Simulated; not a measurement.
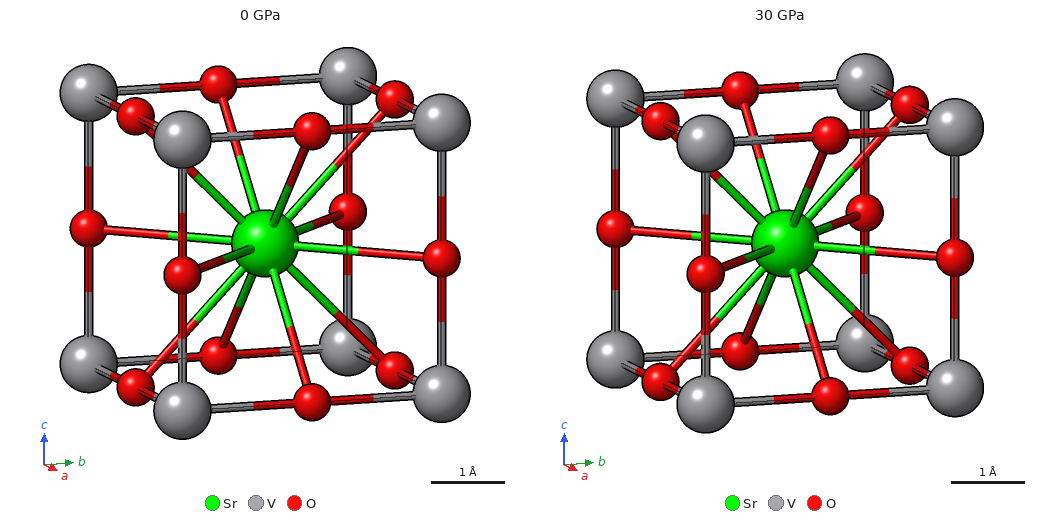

SrVO₃, cubic perovskite, space group Pm-3m (No. 221), relaxed (cell and atoms) under a series of hydrostatic pressures; the conventional cell is drawn at the lowest and the highest, to one scale (sticks follow a distance rule). The start was a structure as deposited in the Crystallography Open Database.

Alike in all runs: unnamed code; functional PBEsol; potentials built-in PAW; cutoff 420 eV; k mesh 7 × 7 × 7 on the run's cell of 5 atoms; occupations fermi-dirac, width 0.05 eV; collinear spin, ferromagnetic start; no spin-orbit coupling.

| pressure (GPa) | volume (Å³/atom) | a (Å) |
| --- | --- | --- |
| 0.0 | 11.052 | 3.809 |
| 2.0 | ? | ? |
| 5.0 | 10.794 | 3.779 |
| 10.0 | 10.564 | 3.752 |
| 20.0 | 10.171 | 3.705 |
| 30.0 | 9.842 | 3.665 |

### Fit a third-order Birch-Murnaghan equation to the rows given and use it to fill in the volume that is left out.

The fit gives V0 = 11.05 Å³/atom, B0 = 201 GPa and B0′ = 4.4, which puts the volume at 2.0 GPa at 10.94 Å³/atom. The run gave volume 10.945 Å³/atom; a 3.797 Å.

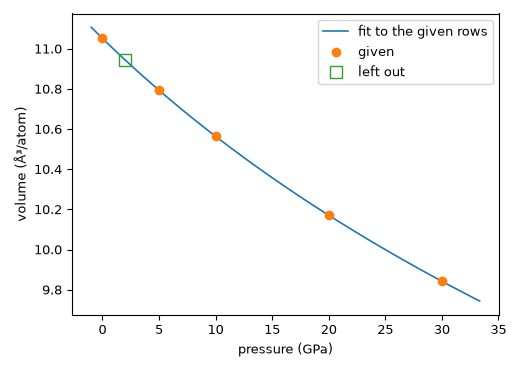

Volume against pressure, with the fit. The structure was kept in its own symmetry, so a change to another phase within this range wouldn't be seen.

Caveat: the plane-wave basis is chosen anew once the cell has moved, so the energies of steps on either side of that aren't comparable.

Run times: 6 timed runs behind this (PBEsol cell relaxation; inputs of 5 atoms) took 8.3 to 10 s of wall time each (median 9.4 s), on 2 threads of Intel Xeon 6975P-C (Granite Rapids). Launch command: `dft run input.yaml --threads 2 --pin off --max-ram 5632MiB --backend cpu --events-out ev --progress --plain --runs-dir out`. The hosts were shared with other jobs. The program was a development build.
